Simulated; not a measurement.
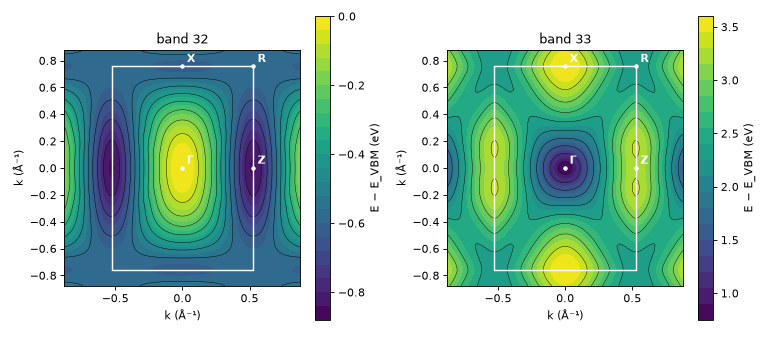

Two bands of ZnCdSe₂ in space group P-4m2 over the plane through Γ, Z and R: the highest mostly filled and the lowest mostly empty one.

All numbers here come from DFT PBE, scalar-relativistic, plane waves, PAW; levels and slopes on a dense k mesh at the converged density. No spin polarisation. k mesh for the levels: 26×26×20. Cell and positions as given, without relaxation. The cell comes from a database of computed structures, not from a measurement.

Give both levels and their distance at the named points.

Answer.
```
point  lower band (eV)  upper band (eV)  distance (eV)
    Γ             0.00             0.78           0.78
    Z            −0.85             3.27           4.12
    R            −0.57             2.29           2.86
    X            −0.62             3.58           4.20
```

Where are the band edges of the whole zone?

Answer. The valence band has one maximum at Γ, two bands meeting there, with masses of 0.069 and 3.34 mₑ along x, 0.069 and 3.34 mₑ along y and 0.67 mₑ along z; the conduction band has one minimum at Γ, principal masses 0.072, 0.072 and 0.084 mₑ. The gap is direct, 0.78 eV at this level of theory (semilocal functionals give gaps that are too small, and can reorder valleys that lie close).

Spin-orbit coupling, left out here, can change the gap, its kind, the place of the band edges and the masses, since the compound holds Cd and Se.

The run behind this (4 atoms in its input) needed 5.3 min of wall time on one thread of Intel Xeon Platinum 8259CL (Skylake/Cascade Lake), with a peak memory of 2.1 GiB. Command: `dft run input.yaml --threads 1 --pin off --max-ram 3072MiB --backend cpu --events-out ev --progress --plain --runs-dir out`. The host was shared, so the time is rough. The program was a development build.
